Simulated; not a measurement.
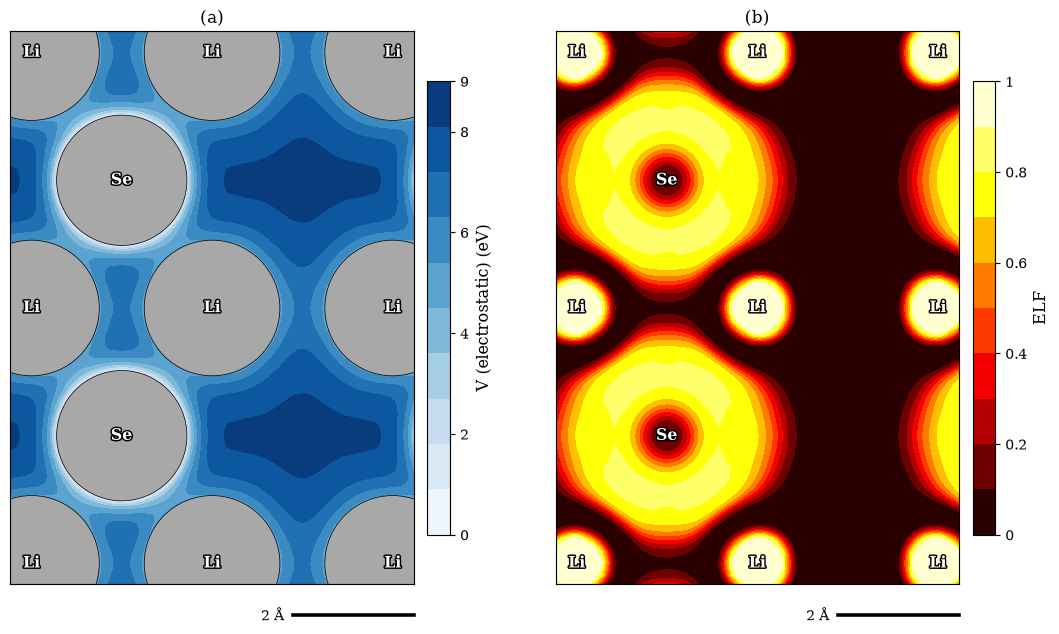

Figure. Li2Se. (a) electrostatic potential (local pseudopotential plus Hartree) felt by an electron; (b) ELF on the (110) plane of the conventional cell. Grey discs cover the atomic cores in the potential map.

Space group Fm-3m; a cell that goes back to a database of computed crystals (as listed there, or changed since), not necessarily the ambient phase; started from the database structure prototype, which need not be the ambient phase.

Theory: DFT, r2SCAN, plane waves, PAW.

Core electrons are frozen (PAW), and the valence fields are smoothed inside the atomic spheres.

Interpret the plot.

Answer. The plane passes through Li and Se nuclei.
Li–Se (2.59 Å): the ELF is about 0.80 at the midpoint (an ionic contact with no shared pair).
The features right at Li lie inside the PAW spheres, where the map follows smoothed inner orbitals and isn't to be read closely.
Outside the cores the potential energy rises away from the atoms and is highest about 2.6 Å from the nearest atoms; its zero is arbitrary.

Metal or insulator at this level of theory?

Answer. It is gapped, with a Kohn–Sham gap of 3.5 eV on the k-point mesh, an upper bound to the gap of this method.

Timing: the r2SCAN single point behind this (3 atoms in its input) took 3.3 s on 2 threads of AMD EPYC 7R13 (Zen 3), with a peak memory of 0.61 GiB. Command: `dft run input.yaml --threads 2 --pin off --max-ram 18432MiB --backend cpu --events-out ev --progress --plain --runs-dir out`. The host was shared with other jobs. The program was a development build.
